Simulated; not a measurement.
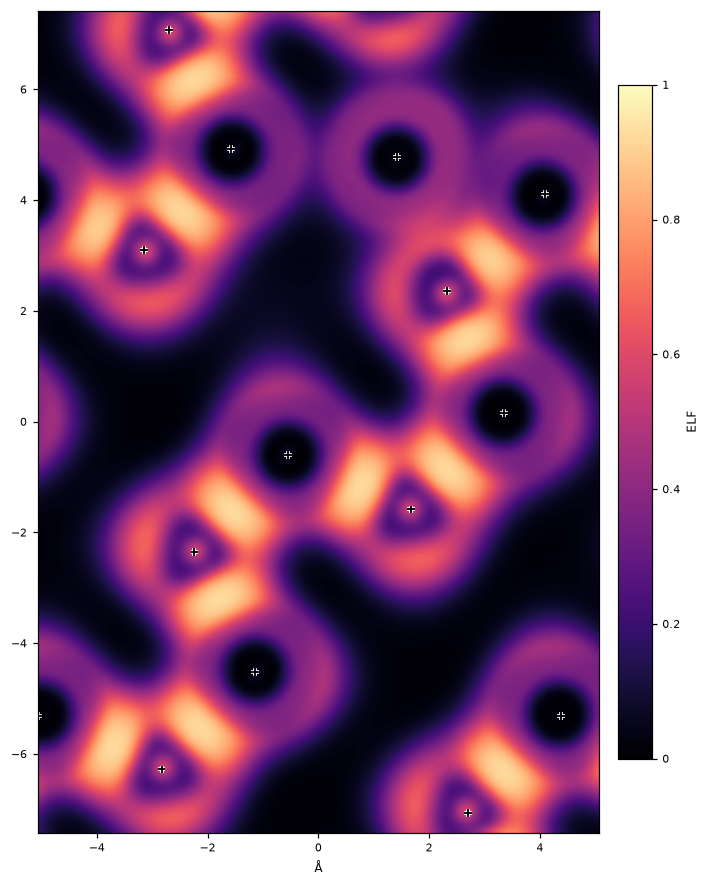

The electron localisation function on a plane through atoms (crosses mark nuclei in the plane).

Method: DFT PBE, scalar-relativistic, plane waves, PAW.

Candidates:
A. Si$_{18}$Ge$_{19}$ (cell with a defect), a = 9.44 Å, b = 9.44 Å, c = 9.44 Å, α = 77.64°, β = 77.64°, γ = 77.64°. 
B. Zr$_{11}$O$_{20}$ (cell charge +3, with a compensating background) (cell with a defect), a = 8.34 Å, b = 8.34 Å, c = 8.34 Å, α = 99.66°, β = 114.59°, γ = 114.59°. Spin-polarised.
C. Ga$_{8}$HN$_{8}$ (cell charge +1, with a compensating background) (cell with a defect), a = 6.43 Å, b = 6.43 Å, c = 6.43 Å, α = 60.00°, β = 60.00°, γ = 60.00°. 

Which system is this?

Answer. Candidate A: Si$_{18}$Ge$_{19}$ on the (101̄) plane of the calculation cell, which holds Si and Ge. Si–Ge (2.41 Å): the ELF peaks at about 0.90 between the atoms (localised, covalent bonding). Si–Ge (2.43 Å): the ELF peaks at about 0.95 between the atoms (a shared electron pair).

Cost: 3 timed runs behind this (PBE relaxation; inputs of 17 to 37 atoms) took 41 s to 6 min of wall time each, on 4 threads of Arm Neoverse V2 or Intel Xeon 6975P-C (Granite Rapids). The hosts were shared, and the program was a development build.
